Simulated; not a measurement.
System: BAs, space group F-43m (No. 216).

Input file:
```
crystal:
  lattice:
    - [0.0, 2.3885, 2.3885]
    - [2.3885, 0.0, 2.3885]
    - [2.3885, 2.3885, 0.0]
  atoms:
    - { symbol: As, position: [0.75, 0.75, 0.75] }
    - { symbol: B, position: [0.0, 0.0, 0.0] }
hamiltonian:
  xc: pbesol
  pseudopotentials: { kind: paw }
kpoints:
  mp_grid: { grid: [7, 7, 7] }
scf:
  occupations: { method: fixed }
output:
  forces: true
  stress: true
elastic:
  mode: relaxed_ion
  stencil: two_point
```

Launched with:
```bash
dft run input.yaml --threads 2 --pin off --max-ram 5632MiB --backend cpu --events-out ev --progress --plain --runs-dir out
```

Method: plane-wave DFT, no spin polarisation; elastic constants in Voigt order on the axes of the given cell. Level: PBEsol.

- k mesh: 7×7×7
- occupations: fixed
- potentials: built-in PAW
- wave cutoff: 420 eV
- density cutoff: 1680 eV
- program settings: xc grid level 2, xc grid task forces

Predict the Young's modulus as a function of direction in the xy, xz and yz planes.

Over all directions E runs from 246 to 327 GPa, a ratio of 1.33. E is 246 GPa along x, y and z alike, and 327 GPa along the body diagonal x + y + z. The Hill averages are K = 137 GPa and G = 128 GPa; K/G = 1.08.

Stiffness matrix C (GPa), Voigt order:
```csv
,xx,yy,zz,yz,xz,xy
xx,273.5,69.2,69.2,0.0,0.0,0.0
yy,69.2,273.5,69.2,0.0,0.0,0.0
zz,69.2,69.2,273.5,0.0,0.0,0.0
yz,0.0,0.0,0.0,148.0,0.0,0.0
xz,0.0,0.0,0.0,0.0,148.0,0.0
xy,0.0,0.0,0.0,0.0,0.0,148.0
```

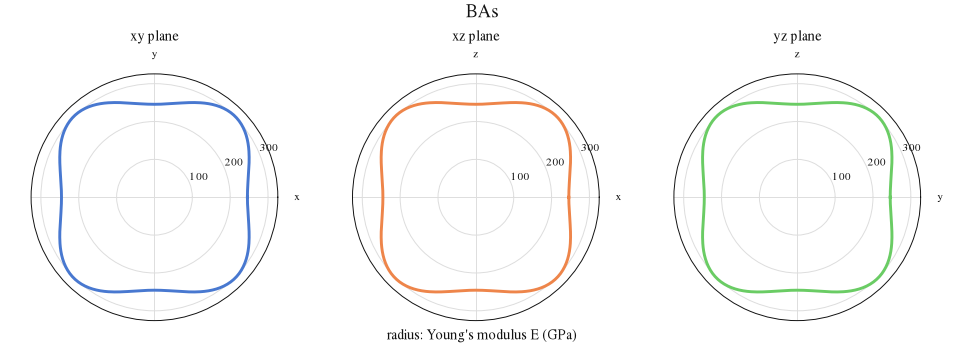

Cost: the PBEsol elastic-constant run behind this (2 atoms in its input) needed 12 s (wall time) on 2 threads of Intel Xeon at 2.7 GHz, with a peak memory of 0.36 GiB. The host was shared, so the time is rough. The program was a development build.
